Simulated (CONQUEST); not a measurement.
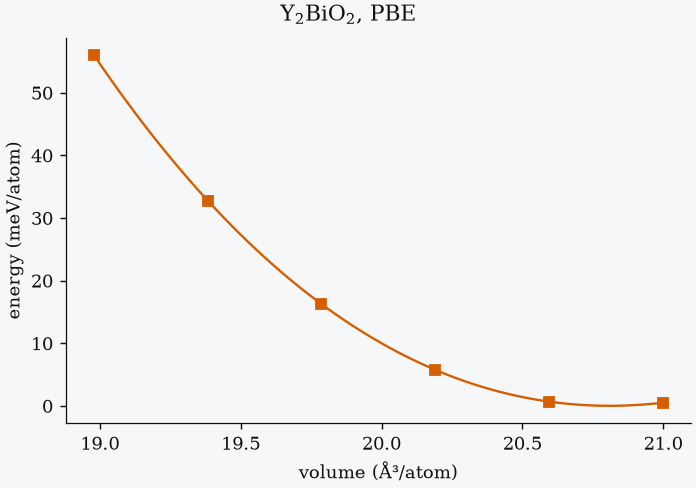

The figure shows the energy against volume for Y₂BiO₂, space group I4/mmm (No. 139).

The given structure:
```
Bi Y O
1.0
     3.87122    0.00000    0.00000
     0.00000    3.87122    0.00000
     0.00000    0.00000   13.47262
Bi Y O
2 4 4
Direct
  0.00000 0.00000 0.00000
  0.50000 0.50000 0.50000
  0.00000 0.00000 0.33158
  0.50000 0.50000 0.83158
  0.00000 0.00000 0.66842
  0.50000 0.50000 0.16842
  0.00000 0.50000 0.75000
  0.50000 0.00000 0.25000
  0.00000 0.50000 0.25000
  0.50000 0.00000 0.75000
```

Computed with CONQUEST 1.3: DFT in numerical atomic orbitals with pseudopotentials, no spin polarisation; energies at scaled volumes of the given cell, shape and fractions fixed, counted from the fit's minimum, third-order Birch-Murnaghan fit. Level: PBE.

```csv
setting,value
k mesh,7×7×2
occupations,Fermi–Dirac
smearing width,0.05 eV
potentials,PseudoDojo NC PBE
program settings,"basis DZP, grid points 48,48,144"
```

From this curve and the settings, what does the calculation give for the pressure at the same points?

The pressure falls from 10.66 GPa at volume 18.98 Å³/atom to −1.06 GPa at 21.00 Å³/atom, and changes sign near 20.80 Å³/atom.

```tsv
volume (Å³/atom)	pressure (GPa)
18.98	10.66
19.38	7.98
19.79	5.25
20.19	3.06
20.59	1.07
21.00	-1.06
```

Limits of the calculation: spin-orbit coupling left out, heavy elements; the atomic fractions, and in a volume scan the shape, are frozen while scaling, which makes layered, chain and framework solids too stiff.

The PBE equation of state behind this took 37 min of wall time on one thread of Intel Xeon Platinum 8488C (Sapphire Rapids). The host was shared with other jobs, which can slow a run.
